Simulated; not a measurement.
Run report: In15Ga8As24 (charge −1), single-point calculation (part 2 of 2)

The same run, continued: In15Ga8As24 (defect cell, 47 atoms in the cell, total charge −1); DFT PBE, scalar-relativistic, plane waves, PAW, spin-polarised; cutoff 420 eV, 1×1×1 k-mesh, Gaussian smearing of 0.05 eV, collinear spins. The structure derives from a Materials Project entry.

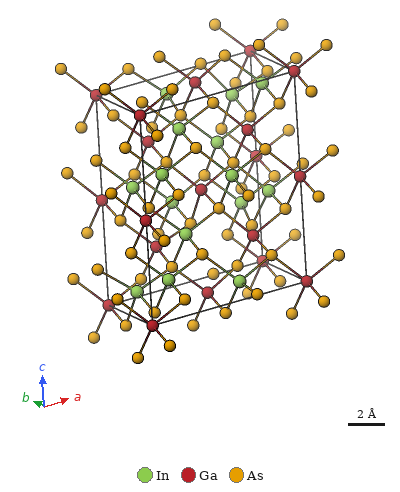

**Figure 1.** The structure (ball-and-stick view of the cell of the calculation, seen slightly off an axis; bonded neighbours outside the cell are drawn too). An atom can appear more than once, as a periodic image.

```
SCF converged after 29 iterations
Magnetization: 1.3558 μB (330.6779 up, 329.3221 down)
Absolute magnetization: 1.4465 μB (∫|ρ↑−ρ↓|, with the PAW one-centre terms)
Spin contamination: 0.0095 ħ² per cell (⟨S²⟩ above its minimum at these occupations)
Per-site moments (μB) at R_I (Å): [(0.0010288753631036184, 1.0996136099511726), (0.0022591469027025877, 1.100007265079263), (0.004765575613360811, 1.1084346737191633), (0.002007890699734659, 1.1042687707634287), (0.001225496629589424, 1.099382410198261), (0.0024212570123845903, 1.099804267765586), (0.00511295779424149, 1.1109739082601373), (0.00411244529784327, 1.1076010768932412), (0.003979721973926573, 1.100518476006369), (0.0014463506461785593, 1.0999582451679353), (0.0042762040375407765, 1.1015977735885203), (0.002337943475084089, 1.0989243856041127), (0.0020902959838883057, 1.0985137749546086), (0.004145980081039238, 1.1050405146578028), (0.0025910496904058365, 1.1039093381806562), (0.00029818242312529676, 1.0463848705401355), (0.0019906435026901407, 1.046005774019006), (0.0024465151382612824, 1.0482901136890552), (0.0028136001250299086, 1.048263331608648), (0.002653987617783026, 1.0457550626211884), (0.000947212742935904, 1.0520217315845872), (0.0013668917845454265, 1.0459094320335802), (0.0007111352962765089, 1.04719108973356), (0.020654784306840205, 1.1030100893802122), (0.06616195902036591, 1.1050405146578028), (0.07190051547643556, 1.100518476006369), (0.012538443162033362, 1.0996136099511726), (0.019849044846363077, 1.099382410198261), (0.02485783315494187, 1.1006782166352667), (0.034382100521612204, 1.0985137749546086), (0.016561913485855215, 1.0989243856041127), (0.027092156166290855, 1.0512206644592863), (0.024118017803330217, 1.0463848705401355), (0.03660623496643444, 1.0524692868690542), (0.018730661084201877, 1.0482901136890552), (0.029041270704444056, 1.0479710451025894), (0.02817705674522589, 1.0459094320335802), (0.03283740720495751, 1.0481856579825952), (0.019729711098898626, 1.0473082456859346), (0.010233738076853445, 1.048263331608648), (0.06393201547861517, 1.046005774019006), (0.016189918546041883, 1.052405857365014), (0.0712483879315923, 1.0457550626211884), (0.012432459375286935, 1.04719108973356), (0.02999897846252896, 1.0478783498082278), (0.017020219431026565, 1.0528217576333063), (0.018251075250172707, 1.0479846260465973)]
Free energy (F): -230779.835648 eV
Harris-Foulkes:  -230779.835648 eV  (|F-HF|=6.87e-9)
Internal energy: -230779.790454 eV  (E = F + TS)
E sigma→0 (E₀):  -230779.813051 eV
Entropy (-TS):   -0.045194 eV (-0.962 meV/atom)
Fermi energy:    6.940050 eV
--- Per-component energies (eV) ---
  E_band       = -8079.462278
  E_kinetic    = 7022.721172
  E_local      = -85673.033025  (includes V_loc(G=0)·N_el)
  E_nonlocal   = -7195.324939
  E_hartree    = 41936.293130
  E_xc         = -5673.526289
  E_vxc        = -3840.791881  (∫ρ·V_xc dr)
  E_paw        = -122275.111578  (= ΣΔE_a)
  E_vpaw       = -2265.621260  (= ΣTr[D̂ρ^β])
  E_aug_tail   = -0.000253  (compensation charges beyond the density's cutoff)
  E_ewald      = -58921.808673
  E_smearing   = -0.045194  (= −TS)
  E_closure    = 0.000000  (closes the sum)
  E_deformation_potential = -12.594016  (in the stress; not in F)
  Σ components = -230779.835648   (vs F -230779.835648, Δ=0.00e0)
--- Forces (eV/Å), atoms counted from 1 ---
  atom   1  In    -0.00386714     0.01026232    -0.00445514
  atom   2  In    -0.00096911    -0.01019613     0.00967361
  atom   3  In    -0.03201853     0.00396487    -0.03188809
  atom   4  In     0.00362873     0.00065027    -0.01508531
  atom   5  In    -0.00160586     0.00805988    -0.00232844
  atom   6  In     0.00045234     0.02699557     0.00802736
  atom   7  In     0.03616576     0.00832773    -0.03564582
  atom   8  In    -0.01042994    -0.02069103    -0.01222060
  atom   9  In     0.01727979     0.03584205    -0.01345630
  atom  10  In    -0.00410021     0.00192628    -0.01543229
  atom  11  In     0.01070079    -0.01878871    -0.01547900
  atom  12  In    -0.00365220     0.01105605    -0.01953640
  atom  13  In    -0.00737317     0.00740855    -0.02302342
  atom  14  In    -0.00733622     0.03644282    -0.01513014
  atom  15  In    -0.00048989     0.00328155    -0.01421841
  atom  16  Ga     0.01220800     0.00686718    -0.01223258
  atom  17  Ga     0.02745620     0.00302531    -0.01297994
  atom  18  Ga    -0.03585915    -0.01185811    -0.01751650
  atom  19  Ga     0.04531398     0.01854565    -0.01929593
  atom  20  Ga    -0.04351785     0.01802392    -0.01892116
  atom  21  Ga    -0.00209535     0.00247028    -0.00868510
  atom  22  Ga     0.00466567     0.01863825    -0.00799498
  atom  23  Ga    -0.01480418     0.00420587    -0.00905657
  atom  24  As     0.00268045    -0.02272118     0.01078093
  atom  25  As    -0.04493298    -0.00793740     0.01096078
  atom  26  As     0.04203167     0.00301469     0.00077414
  atom  27  As     0.00585812     0.00039799     0.01197391
  atom  28  As    -0.00561405    -0.01590007     0.01221754
  atom  29  As     0.02343992    -0.00181159     0.03643724
  atom  30  As    -0.02704576     0.00700140     0.02058500
  atom  31  As     0.00381243    -0.02714178     0.01683533
  atom  32  As    -0.02245486    -0.02548806    -0.00552033
  atom  33  As     0.02196468     0.00933600     0.01291317
  atom  34  As    -0.03124883     0.01407861     0.00588381
  atom  35  As     0.01783730    -0.01122746     0.01505808
  atom  36  As    -0.00054075    -0.02261892    -0.01252467
  atom  37  As     0.02745110    -0.00296811     0.01911835
  atom  38  As    -0.01675501     0.01671266    -0.00510008
  atom  39  As     0.00538561    -0.02120587    -0.00563052
  atom  40  As    -0.00877939    -0.01002276     0.01971708
  atom  41  As    -0.00699016    -0.02661534     0.03169138
  atom  42  As     0.02525384    -0.00684145     0.02669123
  atom  43  As    -0.00406797     0.00379201     0.03302538
  atom  44  As     0.01938421    -0.00590885     0.01444350
  atom  45  As    -0.01644331     0.01157425     0.00603193
  atom  46  As     0.00719385    -0.00665578     0.03222388
  atom  47  As    -0.00719818    -0.01529086    -0.00172081
  max |Σ_I F_I| component: 2.56e-5 eV/Å
--- Band table (eV) ---
  k-point 0 ↑: bands = ["-28.3183", "-28.3118", "-28.3048", "-28.2958", "-28.2890", "-28.2817", "-28.2799", "-28.2700", "-28.2692", "-28.2679", ... 187 levels left out ..., "-7.3961", "-7.3909", "-7.3883", "-7.3824", "-7.3747", "-7.3719", "-7.3661", "-7.3642", "-7.3629", "-7.3602", "-7.3562", "-7.3555", "-7.3482", "-7.3450", "-7.3429", "-7.3397", "-7.3339", "-7.3315", "-7.3283", "-7.3263", "-7.3214", "-7.3201", "-7.3194", "-7.3150", "-7.3124", "-7.3108", "-7.3091", "-7.3069", "-7.3001",
      "-7.2956", "-7.2918", "-7.2867", "-7.2793", "-7.2780", "-7.2755", "-7.2743", "-7.2693", "-7.2640", "-4.8472", "-4.0638", "-4.0584", "-3.9853", "-3.9725", "-3.7221", "-3.7167", "-3.6723", "-3.6521", "-3.6160", "-3.5999", "-3.5782", "-3.5494", "-3.5142", "-3.4313", "-3.3440", "-3.2267", "-3.0770", "-3.0304", "-3.0097", "-2.9618", "-2.9092", "-2.8910", "-2.7227", "0.4271", "1.0290", "1.0616", "1.1057", "1.1108", "1.1592", "1.1776",
      "1.3680", "1.4988", "1.5682", "1.6270", "1.8269", "1.8603", "1.9122", "1.9937", "2.0635", "2.2027", "2.2965", "2.3603", "2.4762", "2.7724", "2.8363", "3.7612", "3.7937", "3.9630", "4.0096", "4.0324", "4.0734", "4.0838", "4.1095", "4.1421", "4.2271", "4.2336", "4.2850", "4.3713", "4.5293", "4.5591", "4.6390", "4.6496", "4.6648", "4.6823", "4.6955", "4.7124", "4.7215", "4.7711", "4.8086", "4.8166",
      "4.9057", "4.9156", "5.2350", "5.2556", "5.3565", "5.4021", "5.4653", "5.5294", "5.6948", "5.7102", "5.8573", "5.8743", "5.9259", "5.9435", "5.9848", "6.0232", "6.0384", "6.0683", "6.1520", "6.2629", "6.3561", "6.3879", "6.6569", "6.8905", "6.9366", "6.9675", "7.6225", "7.6890", "8.4997", "8.5562", "8.5866", "8.7046", "8.7486", "8.8162", "9.1124", "9.1933", "9.2055", "9.2428", "9.3082", "9.3807",
      "9.3933", "9.4255", "9.4833", "9.5504", "9.5877", "9.6897", "9.7569", "9.9202", "9.9653", "10.0911", "10.1069", "10.1661", "10.2713", "10.4473", "10.6260", "10.6741", "10.6864", "10.7429", "10.7654", "10.7784", "10.8256", "10.9241", "11.0237", "11.1188", "11.1597", "11.1815", "11.2432", "11.3188", "11.3466", "11.4217", "11.4684", "11.4947", "11.5096", "11.5858", "11.6016", "11.6395", "11.6913", "11.7214", "11.7281", "11.7833",
      "11.8010", "11.8729", "11.9606", "11.9751", "12.0174", "12.0726", "12.0990", "12.1559", "12.2129", "12.2560", "12.2852"]
  k-point 0 ↓: bands = ["-28.3123", "-28.3059", "-28.2981", "-28.2905", "-28.2829", "-28.2747", "-28.2720", "-28.2647", "-28.2620", "-28.2618", ... 187 levels left out ..., "-7.3944", "-7.3888", "-7.3860", "-7.3808", "-7.3728", "-7.3693", "-7.3644", "-7.3614", "-7.3602", "-7.3582", "-7.3540", "-7.3529", "-7.3476", "-7.3436", "-7.3415", "-7.3384", "-7.3323", "-7.3294", "-7.3273", "-7.3248", "-7.3207", "-7.3193", "-7.3184", "-7.3133", "-7.3113", "-7.3095", "-7.3066", "-7.3054", "-7.2997",
      "-7.2949", "-7.2908", "-7.2849", "-7.2778", "-7.2769", "-7.2742", "-7.2727", "-7.2681", "-7.2623", "-4.8168", "-4.0322", "-4.0285", "-3.9550", "-3.9400", "-3.6936", "-3.6859", "-3.6381", "-3.6219", "-3.5795", "-3.5677", "-3.5469", "-3.5269", "-3.4771", "-3.3861", "-3.3090", "-3.1640", "-3.0395", "-2.9958", "-2.9774", "-2.9264", "-2.8541", "-2.8286", "-2.6606", "0.4378", "1.0461", "1.0757", "1.1201", "1.1275", "1.1756", "1.1962",
      "1.3841", "1.5129", "1.5876", "1.6482", "1.8408", "1.8798", "1.9298", "2.0141", "2.0855", "2.2193", "2.3177", "2.3833", "2.4998", "2.7935", "2.8598", "3.7900", "3.8194", "3.9932", "4.0397", "4.0583", "4.0950", "4.1114", "4.1319", "4.1649", "4.2542", "4.2657", "4.3212", "4.4009", "4.5634", "4.5906", "4.6606", "4.6781", "4.6888", "4.7027", "4.7203", "4.7417", "4.7462", "4.7967", "4.8475", "4.8498",
      "4.9459", "4.9589", "5.2639", "5.2873", "5.3862", "5.4346", "5.4886", "5.5604", "5.7234", "5.7411", "5.8872", "5.9071", "5.9628", "5.9760", "6.0199", "6.0592", "6.0742", "6.1010", "6.1807", "6.3305", "6.4164", "6.4489", "6.6834", "6.9608", "7.0039", "7.0245", "7.6421", "7.7084", "8.5083", "8.5734", "8.6003", "8.7204", "8.7673", "8.8373", "9.1311", "9.2113", "9.2209", "9.2607", "9.3246", "9.4033",
      "9.4087", "9.4470", "9.5001", "9.5791", "9.6107", "9.7019", "9.7742", "9.9434", "9.9827", "10.1108", "10.1231", "10.1868", "10.2959", "10.4681", "10.6460", "10.6876", "10.6994", "10.7556", "10.7784", "10.7940", "10.8405", "10.9410", "11.0429", "11.1398", "11.1779", "11.2017", "11.2605", "11.3371", "11.3624", "11.4373", "11.4819", "11.5078", "11.5224", "11.5996", "11.6181", "11.6518", "11.7065", "11.7371", "11.7446", "11.7995",
      "11.8155", "11.8895", "11.9752", "11.9911", "12.0361", "12.0871", "12.1124", "12.1717", "12.2297", "12.2719", "12.3007"]
--- Löwdin populations: 47 sites ---
  site symbol       q [e]    m [muB]
     0     In     12.7601     0.0002
     1     In     12.7611    -0.0020
     2     In     12.7680     0.0062
     3     In     12.7479    -0.0021
     4     In     12.7562     0.0005
     5     In     12.7609    -0.0001
     6     In     12.7719     0.0061
     7     In     12.7760     0.0039
     8     In     12.7693     0.0035
     9     In     12.7515     0.0009
    10     In     12.7715     0.0022
    11     In     12.7496     0.0019
    12     In     12.7477     0.0007
    13     In     12.7801     0.0050
    14     In     12.7493     0.0001
    15     Ga     12.9634    -0.0025
    16     Ga     12.9653    -0.0031
    17     Ga     12.9682    -0.0007
    18     Ga     12.9709    -0.0014
    19     Ga     12.9739    -0.0002
    20     Ga     12.9512    -0.0035
    21     Ga     12.9559    -0.0017
    22     Ga     12.9580    -0.0030
    23     As     15.2508     0.0348
    24     As     15.2146     0.1125
    25     As     15.2164     0.1244
    26     As     15.2569     0.0211
    27     As     15.2497     0.0338
    28     As     15.2444     0.0422
    29     As     15.2446     0.0592
    30     As     15.2504     0.0278
    31     As     15.1316     0.0519
    32     As     15.1262     0.0458
    33     As     15.1205     0.0695
    34     As     15.1374     0.0360
    35     As     15.1294     0.0557
    36     As     15.1247     0.0540
    37     As     15.1231     0.0631
    38     As     15.1357     0.0373
    39     As     15.1440     0.0187
    40     As     15.1013     0.1246
    41     As     15.1354     0.0301
    42     As     15.1074     0.1408
    43     As     15.1412     0.0228
    44     As     15.1203     0.0575
    45     As     15.1354     0.0314
    46     As     15.1256     0.0346
  spilling = 0.001371 (of n_electrons = 660.000000)
--- Bader charges: 47 sites ---
  site symbol  charge [e]  shift [e]    m [muB]
     0     In      0.6866     0.0016     0.0021
     1     In      0.6783     0.0014     0.0039
     2     In      0.6699     0.0013     0.0101
     3     In      0.6960     0.0014     0.0033
     4     In      0.6891     0.0016     0.0023
     5     In      0.6779     0.0014     0.0045
     6     In      0.6623     0.0012     0.0106
     7     In      0.6591     0.0012     0.0082
     8     In      0.6718     0.0014     0.0083
     9     In      0.6930     0.0017     0.0026
    10     In      0.6662     0.0013     0.0090
    11     In      0.6947     0.0016     0.0039
    12     In      0.6987     0.0016     0.0033
    13     In      0.6565     0.0013     0.0089
    14     In      0.6954     0.0015     0.0046
    15     Ga      0.6211     0.0004     0.0007
    16     Ga      0.6092     0.0005     0.0046
    17     Ga      0.6078     0.0005     0.0048
    18     Ga      0.6021     0.0004     0.0054
    19     Ga      0.6002     0.0004     0.0056
    20     Ga      0.6296     0.0005     0.0022
    21     Ga      0.6288     0.0004     0.0021
    22     Ga      0.6278     0.0004     0.0011
    23     As     -0.7394     0.0016     0.0323
    24     As     -0.5352     0.0008     0.1063
    25     As     -0.5622     0.0010     0.1181
    26     As     -0.7447     0.0016     0.0193
    27     As     -0.7393     0.0016     0.0310
    28     As     -0.7267     0.0015     0.0389
    29     As     -0.7329     0.0014     0.0553
    30     As     -0.7368     0.0016     0.0254
    31     As     -0.6851     0.0009     0.0477
    32     As     -0.6795     0.0009     0.0428
    33     As     -0.6698     0.0009     0.0649
    34     As     -0.6902     0.0010     0.0325
    35     As     -0.6811     0.0009     0.0515
    36     As     -0.6757     0.0010     0.0498
    37     As     -0.6748     0.0009     0.0589
    38     As     -0.6893     0.0009     0.0346
    39     As     -0.6971     0.0010     0.0174
    40     As     -0.5236     0.0006     0.1199
    41     As     -0.6869     0.0009     0.0280
    42     As     -0.5191     0.0006     0.1335
    43     As     -0.6934     0.0010     0.0211
    44     As     -0.6738     0.0008     0.0535
    45     As     -0.6883     0.0009     0.0291
    46     As     -0.6772     0.0009     0.0318
  estimated error of the sums over rays = 5.0e-4 e
```

Cost: the run behind this (47 atoms in its input) took 54 s (wall time) on 8 threads of AMD EPYC 9R45 (Zen 5), with a peak memory of 3.2 GiB. The command was `dft run input.yaml --threads 8 --pin off --max-ram 16384MiB --backend cpu --events-out ev --progress --plain --runs-dir out`. The host was shared, and the program was a development build.
